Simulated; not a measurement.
System: Na3N.

The calculation's input:

```
crystal:
  lattice:
    - [4.7360813073, 0.0, 0.0]
    - [0.0, 4.7360813073, 0.0]
    - [0.0, 0.0, 4.7360813073]
  atoms:
    - { symbol: Na, position: [0.5, 0.0, 0.0] }
    - { symbol: Na, position: [0.0, 0.5, 0.0] }
    - { symbol: Na, position: [0.0, 0.0, 0.5] }
    - { symbol: "N", position: [0.0, 0.0, 0.0] }
basis:
  ecutwfc: 420
kpoints:
  mp_grid: { grid: [10, 10, 10] }
hamiltonian:
  xc: pbe
scf:
  occupations: { method: gaussian, width: 0.1 }
output:
  forces: true
  stress: true
  eigenvalues: true
  write_density: true
  write_potential: true
  elf: true
  volumetric_format: npy
relax:
  adjacent_minimum: "off"
  f_tol: 0.01
  max_steps: 60
  cell: { stress_tol: 0.1 }
```

Launched as:

```sh
dft run input.yaml --threads 1 --pin off --max-ram 2560MiB --backend cpu --events-out ev --progress --plain --runs-dir out
```

Below, planes, directions and counts refer to the conventional cell (a = 4.74 Å, b = 4.74 Å, c = 4.74 Å, α = 90.00°, β = 90.00°, γ = 90.00°).

The fields are those of the relaxed geometry.

Space group Pm-3m.

Level of theory: DFT PBE, scalar-relativistic, plane waves, PAW.

**Predict the valence pseudo-density and electron localisation function between the atoms.**

Na–N (2.37 Å): the density is about 0.2 e/Å³ at the midpoint; the ELF peaks at about 0.80 in the valence shell of N, 0.8 Å from its nucleus, and is about 0.25 at the midpoint (no shared electron pair shows on this line).

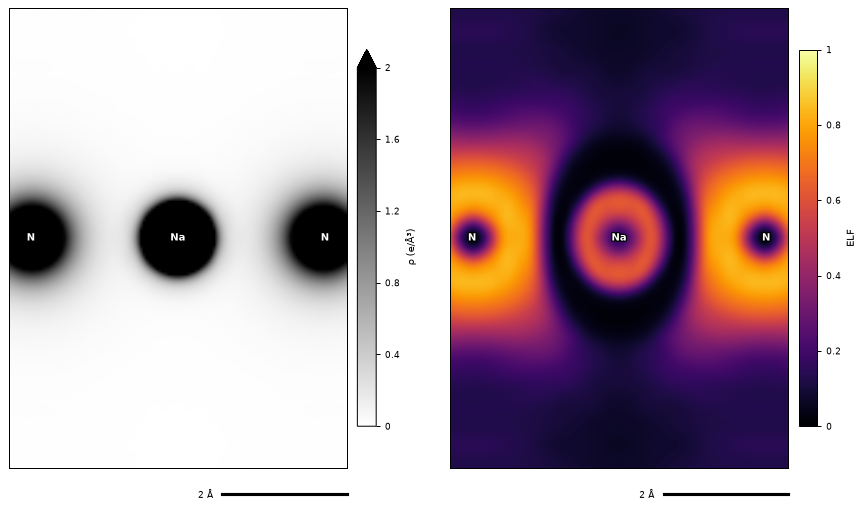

Computed valence pseudo-density and electron localisation function on the (011) plane of the conventional cell, in this order. 

The density is the valence pseudo-density of a PAW calculation; it isn't the true density close to the nuclei.

Time and hardware: the PBE cell relaxation behind this (4 atoms in its input) took 8 s (wall time) on one thread of Intel Xeon 6975P-C (Granite Rapids), with a peak memory of 0.45 GiB. The host was shared, and the program was a development build.
